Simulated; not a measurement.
Cu: geometry relaxation (part 1 of 3)

System: Cu (slab, 12 atoms in the cell).
Method: DFT PBEsol, scalar-relativistic, plane waves, PAW, no spin polarisation.

The structure derives from a Materials Project entry. It belongs to a series of runs on one base structure; here: (1 0 1) slab, atoms relaxed. Figures and captions count atoms from 1; the log counts them from 0 in places.

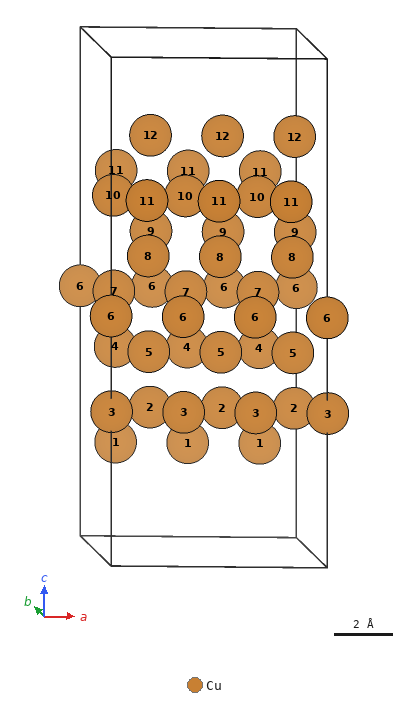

Figure 1. The starting structure (spheres-only view of the 3 × 1 repeat of the cell, with the vacuum cut short, seen slightly off an axis; atoms are numbered from 1 in the order of the input). An atom can appear more than once, as a periodic image.

### The input
```yaml
crystal:
  lattice:
    - [2.5205910259, 0.0, 0.0]
    - [-1.260295513, 4.6594847538, 0.0]
    - [0.0, 0.0, 26.2497401493]
  atoms:
    - { symbol: Cu, position: [0.4390143062, 0.8780286125, 0.285717114] }
    - { symbol: Cu, position: [0.7804633151, 0.5609266302, 0.3469407957] }
    - { symbol: Cu, position: [0.0487531169, 0.0975062338, 0.3591855321] }
    - { symbol: Cu, position: [0.3902021258, 0.7804042516, 0.4204092138] }
    - { symbol: Cu, position: [0.6584919276, 0.3169838551, 0.4326539501] }
    - { symbol: Cu, position: [0.9999409365, 0.9998818729, 0.4938776318] }
    - { symbol: Cu, position: [0.2682307382, 0.5364614765, 0.5061223682] }
    - { symbol: Cu, position: [0.6096797471, 0.2193594943, 0.5673460499] }
    - { symbol: Cu, position: [0.8779695489, 0.7559390978, 0.5795907862] }
    - { symbol: Cu, position: [0.2194185578, 0.4388371156, 0.6408144679] }
    - { symbol: Cu, position: [0.4877083596, 0.9754167192, 0.6530592043] }
    - { symbol: Cu, position: [0.8291573685, 0.658314737, 0.714282886] }
basis:
  ecutwfc: 420
kpoints:
  mp_grid: { grid: [14, 8, 1] }
hamiltonian:
  xc: pbesol
scf:
  occupations: { method: gaussian, width: 0.1 }
output:
  forces: true
  eigenvalues: true
  write_density: true
  write_potential: true
  elf: true
  volumetric_format: npy
relax:
  adjacent_minimum: "off"
  f_tol: 0.02
  max_steps: 60
efield:
  axis: 3
  dipole_correction: true
  ramp_width: 0.04
```

Launched with:
```bash
dft run input.yaml --threads 2 --pin off --max-ram 5120MiB --backend cpu --events-out ev --progress --plain --runs-dir out
```

### Log
```
Warning: crystal.symmetry: narrowed to the stabiliser of the k-point mesh — unitary ops 2 → 1; excluded 1 operation that carries a point of the 14×8×1 mesh (shift [0, 0, 0]) off the mesh (the run samples exactly the mesh kpoints.mp_grid names, as under crystal.symmetry.detect: false, and its converged state has the mesh's symmetry, not the crystal's; ε∞, the Born charges and the force constants of a linear response (`dielectric:` by the response, `phonons.method: dfpt`) are averaged over those of the crystal's operations that the state keeps within a tolerance, where `mesh_tensors`, `unaveraged_element` or `gamma_mean_max_change_ev_ang2` stands beside them; a row that `dielectric.field_direction` solves alone is averaged likewise, with nothing beside; a Γ-centred mesh of equal divisions is mapped onto itself by every operation and keeps the whole group, as does a half-shifted one under kpoints.further_shifts: images)
Engine: dft, x86_64-unknown-linux-gnu
Pseudopotentials: kind: paw
Pseudopotential: Cu, paw, valence charge 19, recommended cutoff 420 eV (normal), Cu.paw
Functional definition: PBEsol
  exchange = pbesol_x
  correlation = pbesol_c
Crystal: 12 atoms, lattice volume = 308.294 Å³
Basis set: ecut = 420 eV, 5973 PW (Γ), exchange–correlation on 36×72×360 points (8 copies of the dense FFT grid, shifted against one another)
Bands: 137, of which v1, the nominal top of the filled ones, is band 114 counted from 1 (113 counted from 0)
Symmetry: 1 space group operations
k-points: 58 of 112 (time reversal used)
Non-local potential: Cu, projectors of the file, l = 0: 3, l = 1: 2, l = 2: 3, l = 3: 1
PAW form: soft (Blöchl's): semilocal exchange-correlation on the pseudo side does not see the compensation charge
PAW frozen core: Cu, regenerated for the run's functional, and the local potential with it (the file was generated under x = pbe(κ = 0.804, μ = 0.2195149727645171), c = pbe(β = 0.06672455060314922))
PAW one-centre angular grid: Cu, 590 points (default); XC on 64 Gauss nodes
Initial density: superposition of atomic densities (neutral atoms: chi_scale 0, normalization atom), corrected by the library's trained network
Initial wavefunctions: pseudopotential atomic-orbital guess
Functional: x = pbesol(κ = 0.804, μ = 0.12345679012345678), c = pbesol(β = 0.046)
SCF iter   1: F=—  HF=-79061.910430 eV  |F-HF|=—  |Δ(HF+E_count)|=         —  Δρ=1.42e-2  dr2=4.48e-1  ethr=1.77e-3  p=-0.000 e·Å  D=-8.62e-14 V/Å  ΔV_dip=0.00 eV  dr2_dipole=1.97e-7  V_vac-E_F(+/−)=4.19/4.19 eV  ⟨swp⟩=6.4  Hψ=31249  notcnv=0  defer=507
efield: sawtooth ramp at fractional position 0.9800 (placed from the atoms, in the widest stretch of the axis that holds none; the zero of the levels goes with the place), width 0.0400; the density the first Hamiltonian is built on has a dipole p = -0.000 e·Å; the dipole correction subtracts the counter field D = -8.62e-14 V/Å, which shifts the + side's vacuum level by +0.00 eV against the − side's; the planar-averaged density in the ramp window peaks in size at 6.7e-6 e/Å³
preconditioner: auto → LDOS  [metal: Δε(μ)=0.011 eV  Ē_g=8.462 eV  σ=0.100 eV  W_gap=0.06  n_scr=70 (ndim 8)  ℏωp=24.3 eV  f_vac=0.513  D(μ)=5.45/eV (n_scr^D=32)  β→1.0]
SCF iter   2: F=—  HF=-79062.535928 eV  |F-HF|=—  |Δ(HF+E_count)|=   6.25e-1  Δρ=3.97e-2  dr2=2.59e0  ethr=1.96e-4  p=-0.000 e·Å  D=-1.01e-5 V/Å  ΔV_dip=0.00 eV  dr2_dipole=8.97e-7  V_vac-E_F(+/−)=4.46/4.46 eV  ⟨swp⟩=3.0  Hψ=17693  notcnv=0  defer=921  recentre
SCF iter   3: F=—  HF=-79061.845019 eV  |F-HF|=—  |Δ(HF+E_count)|=   6.91e-1  Δρ=2.80e-3  dr2=2.62e-2  ethr=1.96e-4  p=-0.000 e·Å  D=-1.45e-5 V/Å  ΔV_dip=0.00 eV  dr2_dipole=1.08e-7  V_vac-E_F(+/−)=4.31/4.31 eV  ⟨swp⟩=2.8  Hψ=15707  notcnv=0  defer=922
SCF iter   4: F=—  HF=-79061.842344 eV  |F-HF|=—  |Δ(HF+E_count)|=   2.68e-3  Δρ=1.77e-3  dr2=6.45e-3  ethr=1.15e-5  p=0.000 e·Å  D=1.07e-6 V/Å  ΔV_dip=-0.00 eV  dr2_dipole=9.17e-9  V_vac-E_F(+/−)=4.34/4.34 eV  ⟨swp⟩=2.7  Hψ=11849  notcnv=0  defer=919
SCF iter   5: F=—  HF=-79061.841255 eV  |F-HF|=—  |Δ(HF+E_count)|=   1.09e-3  Δρ=3.35e-4  dr2=3.72e-4  ethr=2.83e-6  p=-0.000 e·Å  D=-3.78e-6 V/Å  ΔV_dip=0.00 eV  dr2_dipole=2.84e-8  V_vac-E_F(+/−)=4.35/4.35 eV  ⟨swp⟩=2.0  Hψ=10689  notcnv=0  defer=919
SCF iter   6: F=—  HF=-79061.841299 eV  |F-HF|=—  |Δ(HF+E_count)|=   4.44e-5  Δρ=1.18e-4  dr2=3.69e-5  ethr=1.63e-7  p=-0.000 e·Å  D=-2.13e-6 V/Å  ΔV_dip=0.00 eV  dr2_dipole=1.02e-8  V_vac-E_F(+/−)=4.36/4.36 eV  ⟨swp⟩=2.0  Hψ=10811  notcnv=0  defer=919
SCF iter   7: F=—  HF=-79061.841311 eV  |F-HF|=—  |Δ(HF+E_count)|=   1.21e-5  Δρ=8.87e-5  dr2=1.53e-5  ethr=4.39e-9  p=0.000 e·Å  D=8.22e-7 V/Å  ΔV_dip=-0.00 eV  dr2_dipole=2.82e-8  V_vac-E_F(+/−)=4.36/4.36 eV  ⟨swp⟩=21.7  Hψ=93255  notcnv=0
SCF iter   8: F=-79061.841309 eV  HF=-79061.841310 eV  |F-HF|=8.25e-7  |Δ(HF+E_count)|=   1.38e-6  Δρ=2.63e-5  dr2=2.13e-6  ethr=4.39e-9  p=-0.000 e·Å  D=-5.06e-7 V/Å  ΔV_dip=0.00 eV  dr2_dipole=4.02e-10  V_vac-E_F(+/−)=4.36/4.36 eV  ⟨swp⟩=15.2  Hψ=79341  notcnv=0
SCF 1 converged in 8 iterations: F = -79061.841309 eV  dr2 = 2.13e-6
  greatest PAW one-centre occupation: 1.000 electrons in one spin orbital (limit 2), on the Cu atom at site 0 (counted from 0), in its partial waves of l = 0
relax step   1: F+E_penalty+E_count = -79061.84130928 eV  Δ(F+E_penalty+E_count) = +0.000e0 eV  max|allowed force component| = 7.010e-1 eV/Å  Δτ_max = 0.0000 Å  (8 SCF iters, dr2 threshold 1.00e-5 eV, accepted)
Initial density: handed on by an earlier stage of this run
Initial wavefunctions: those handed on with the density
iter 1 solved again at ethr=2.51e-5 eV; its pass at ethr=3.10e-3 eV (dr2=5.73e-2 eV) is discarded
SCF iter   1: F=—  HF=-79061.932608 eV  |F-HF|=—  |Δ(HF+E_count)|=         —  Δρ=5.21e-3  dr2=5.48e-2  ethr=2.51e-5  p=-0.000 e·Å  D=-5.06e-7 V/Å  ΔV_dip=0.00 eV  dr2_dipole=5.19e-10  V_vac-E_F(+/−)=4.36/4.36 eV  ⟨swp⟩=2.0  Hψ=25518  notcnv=0  defer=917
efield: sawtooth ramp at fractional position 0.9800 (handed on by an earlier solve), width 0.0400; the density the first Hamiltonian is built on has a dipole p = -0.000 e·Å; the dipole correction subtracts the counter field D = -5.06e-7 V/Å, which shifts the + side's vacuum level by +0.00 eV against the − side's; the planar-averaged density in the ramp window peaks in size at 1.3e-5 e/Å³
preconditioner: auto → LDOS  [metal: Δε(μ)=0.012 eV  Ē_g=8.610 eV  σ=0.100 eV  W_gap=0.07  n_scr=70 (ndim 8)  ℏωp=24.3 eV  f_vac=0.516  D(μ)=5.05/eV (n_scr^D=32)  β→1.0]
SCF iter   2: F=—  HF=-79061.939441 eV  |F-HF|=—  |Δ(HF+E_count)|=   6.83e-3  Δρ=7.47e-3  dr2=1.04e-1  ethr=2.41e-5  p=-0.000 e·Å  D=-5.71e-5 V/Å  ΔV_dip=0.00 eV  dr2_dipole=2.14e-9  V_vac-E_F(+/−)=4.44/4.44 eV  ⟨swp⟩=2.2  Hψ=13574  notcnv=0  defer=917  recentre
SCF iter   3: F=—  HF=-79061.923141 eV  |F-HF|=—  |Δ(HF+E_count)|=   1.63e-2  Δρ=3.51e-3  dr2=2.78e-2  ethr=2.41e-5  p=0.000 e·Å  D=2.74e-5 V/Å  ΔV_dip=-0.00 eV  dr2_dipole=7.23e-8  V_vac-E_F(+/−)=4.36/4.36 eV  ⟨swp⟩=2.0  Hψ=13688  notcnv=0  defer=919
SCF iter   4: F=—  HF=-79061.918586 eV  |F-HF|=—  |Δ(HF+E_count)|=   4.55e-3  Δρ=3.92e-4  dr2=1.07e-3  ethr=1.22e-5  p=-0.000 e·Å  D=-8.42e-6 V/Å  ΔV_dip=0.00 eV  dr2_dipole=3.60e-9  V_vac-E_F(+/−)=4.37/4.37 eV  ⟨swp⟩=2.0  Hψ=11408  notcnv=0  defer=919
SCF iter   5: F=—  HF=-79061.918708 eV  |F-HF|=—  |Δ(HF+E_count)|=   1.22e-4  Δρ=5.48e-4  dr2=5.69e-4  ethr=4.68e-7  p=0.000 e·Å  D=1.34e-5 V/Å  ΔV_dip=-0.00 eV  dr2_dipole=5.41e-8  V_vac-E_F(+/−)=4.37/4.37 eV  ⟨swp⟩=2.8  Hψ=12980  notcnv=0  defer=919
SCF iter   6: F=-79061.918640 eV  HF=-79061.918622 eV  |F-HF|=1.80e-5  |Δ(HF+E_count)|=   8.61e-5  Δρ=5.56e-5  dr2=1.41e-5  ethr=1.35e-8  p=-0.000 e·Å  D=-7.48e-7 V/Å  ΔV_dip=0.00 eV  dr2_dipole=2.73e-9  V_vac-E_F(+/−)=4.37/4.37 eV  ⟨swp⟩=18.6  Hψ=88156  notcnv=0
SCF 2 converged in 6 iterations: F = -79061.918640 eV  dr2 = 1.41e-5
  Residual-converged pass: ⟨swp⟩=1.0  Hψ=8179  notcnv=0  max |occ|·‖R‖ = 7.0e-9 eV (tolerance 1.0e-8 eV)  dr2=1.41e-5  dr2_onsite=4.00e-6  max |Δocc| = 1.4e-11
  greatest PAW one-centre occupation: 1.000 electrons in one spin orbital (limit 2), on the Cu atom at site 11 (counted from 0), in its partial waves of l = 0
relax step   2: F+E_penalty+E_count = -79061.91863994 eV  Δ(F+E_penalty+E_count) = -7.733e-2 eV  max|allowed force component| = 4.563e-1 eV/Å  Δτ_max = 0.0668 Å  (6 SCF iters, dr2 threshold 3.07e-5 eV, accepted)
SCF iter   1: F=—  HF=-79062.039162 eV  |F-HF|=—  |Δ(HF+E_count)|=         —  Δρ=1.12e-2  dr2=2.63e-1  ethr=9.17e-4  p=-0.000 e·Å  D=-7.48e-7 V/Å  ΔV_dip=0.00 eV  dr2_dipole=1.12e-8  V_vac-E_F(+/−)=4.36/4.36 eV  ⟨swp⟩=4.6  Hψ=17098  notcnv=0  defer=907
efield: sawtooth ramp at fractional position 0.9800 (handed on by an earlier solve), width 0.0400; the density the first Hamiltonian is built on has a dipole p = -0.000 e·Å; the dipole correction subtracts the counter field D = -7.48e-7 V/Å, which shifts the + side's vacuum level by +0.00 eV against the − side's; the planar-averaged density in the ramp window peaks in size at 2.6e-6 e/Å³
preconditioner: auto → LDOS  [metal: Δε(μ)=0.013 eV  Ē_g=8.676 eV  σ=0.100 eV  W_gap=0.08  n_scr=70 (ndim 8)  ℏωp=24.3 eV  f_vac=0.521  D(μ)=5.04/eV (n_scr^D=32)  β→1.0]
SCF iter   2: F=—  HF=-79062.063226 eV  |F-HF|=—  |Δ(HF+E_count)|=   2.41e-2  Δρ=1.52e-2  dr2=4.21e-1  ethr=1.15e-4  p=0.000 e·Å  D=2.96e-5 V/Å  ΔV_dip=-0.00 eV  dr2_dipole=4.80e-7  V_vac-E_F(+/−)=4.55/4.55 eV  ⟨swp⟩=2.6  Hψ=16003  notcnv=0  defer=922
SCF iter   3: F=—  HF=-79061.975115 eV  |F-HF|=—  |Δ(HF+E_count)|=   8.81e-2  Δρ=1.28e-3  dr2=1.79e-2  ethr=1.15e-4  p=0.000 e·Å  D=1.27e-5 V/Å  ΔV_dip=-0.00 eV  dr2_dipole=4.44e-12  V_vac-E_F(+/−)=4.42/4.42 eV  ⟨swp⟩=2.0  Hψ=13468  notcnv=0  defer=922
SCF iter   4: F=—  HF=-79061.973991 eV  |F-HF|=—  |Δ(HF+E_count)|=   1.12e-3  Δρ=8.24e-4  dr2=2.23e-3  ethr=7.86e-6  p=-0.000 e·Å  D=-1.34e-6 V/Å  ΔV_dip=0.00 eV  dr2_dipole=2.62e-10  V_vac-E_F(+/−)=4.39/4.39 eV  ⟨swp⟩=2.0  Hψ=11764  notcnv=0  defer=914
SCF iter   5: F=—  HF=-79061.974463 eV  |F-HF|=—  |Δ(HF+E_count)|=   4.71e-4  Δρ=1.06e-3  dr2=2.14e-3  ethr=9.80e-7  p=0.000 e·Å  D=9.13e-6 V/Å  ΔV_dip=-0.00 eV  dr2_dipole=2.28e-9  V_vac-E_F(+/−)=4.39/4.39 eV  ⟨swp⟩=2.0  Hψ=12653  notcnv=0  defer=914
SCF iter   6: F=—  HF=-79061.974197 eV  |F-HF|=—  |Δ(HF+E_count)|=   2.65e-4  Δρ=1.10e-4  dr2=2.75e-5  ethr=9.39e-7  p=0.000 e·Å  D=7.02e-7 V/Å  ΔV_dip=-0.00 eV  dr2_dipole=3.51e-9  V_vac-E_F(+/−)=4.39/4.39 eV  ⟨swp⟩=2.0  Hψ=11360  notcnv=0  defer=914
SCF iter   7: F=—  HF=-79061.974237 eV  |F-HF|=—  |Δ(HF+E_count)|=   3.95e-5  Δρ=1.24e-4  dr2=3.00e-5  ethr=5.71e-9  p=-0.000 e·Å  D=-3.65e-7 V/Å  ΔV_dip=0.00 eV  dr2_dipole=3.13e-9  V_vac-E_F(+/−)=4.39/4.39 eV  ⟨swp⟩=21.2  Hψ=91484  notcnv=0
SCF iter   8: F=-79061.974233 eV  HF=-79061.974239 eV  |F-HF|=5.86e-6  |Δ(HF+E_count)|=   1.99e-6  Δρ=5.82e-5  dr2=7.32e-6  ethr=5.71e-9  p=0.000 e·Å  D=1.59e-7 V/Å  ΔV_dip=-0.00 eV  dr2_dipole=1.34e-9  V_vac-E_F(+/−)=4.39/4.39 eV  ⟨swp⟩=14.9  Hψ=74722  notcnv=0
SCF 3 converged in 8 iterations: F = -79061.974233 eV  dr2 = 7.32e-6
relax step   3: F+E_penalty+E_count = -79061.97423299 eV  Δ(F+E_penalty+E_count) = -5.559e-2 eV  max|allowed force component| = 9.880e-2 eV/Å  Δτ_max = 0.1252 Å  (8 SCF iters, dr2 threshold 1.30e-5 eV, accepted)
iter 1 solved again at ethr=3.55e-4 eV; its pass at ethr=3.10e-3 eV (dr2=8.09e-1 eV) is discarded
```

Run time: a run of the PBEsol relaxation behind this (12 atoms in its input) took 15 min of wall time on 2 threads of Intel Xeon Platinum 8488C (Sapphire Rapids), with a peak memory of 1.9 GiB. The host was shared, and the program was a development build.
